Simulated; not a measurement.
Consider CuI.

```yaml
crystal:
  lattice:
    - [4.28866, 0.00000, 0.00000]
    - [-2.14433, 3.71409, 0.00000]
    - [0.00000, 0.00000, 7.05673]
  atoms:
    - { symbol: Cu, position: [0.66667, 0.33333, 0.87391] }
    - { symbol: Cu, position: [0.33333, 0.66667, 0.37391] }
    - { symbol: I, position: [0.66667, 0.33333, 0.50109] }
    - { symbol: I, position: [0.33333, 0.66667, 0.00109] }
```

Space group P6₃mc; a structure from a database of computed crystals, not necessarily the ambient phase; computed without spin polarisation.

All numbers below come from DFT PBE, scalar-relativistic, plane waves, PAW.

Predict the valence pseudo-density and electron localisation function between the atoms.

Cu–I (2.63 Å): the density is about 0.43 e/Å³ at the midpoint, with its minimum of 0.33 e/Å³ about 1.1 Å from Cu; the ELF is about 0.55 at the midpoint.

Does the calculation make it a metal, or give it a gap?

It is gapped, with a Kohn–Sham gap of 1.1 eV on the k-point mesh, an upper bound to the gap of this method.

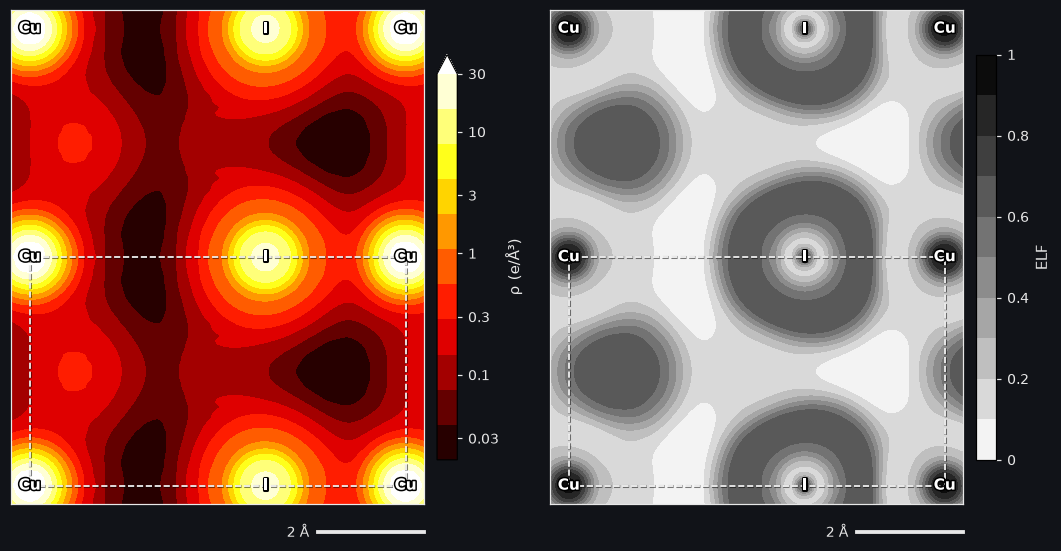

Computed valence pseudo-density and electron localisation function on the (11̄0) plane of the conventional cell, in this order. 

Run time: a run of the PBE cell relaxation behind this (4 atoms in its input) needed 2.1 min on one thread of Intel Xeon Platinum 8488C (Sapphire Rapids), with a peak memory of 0.5 GiB. Launch command: `dft run input.yaml --threads 1 --pin off --max-ram 2560MiB --backend cpu --events-out ev --progress --plain --runs-dir out`. The host was shared, so the time is rough. The program was a development build.
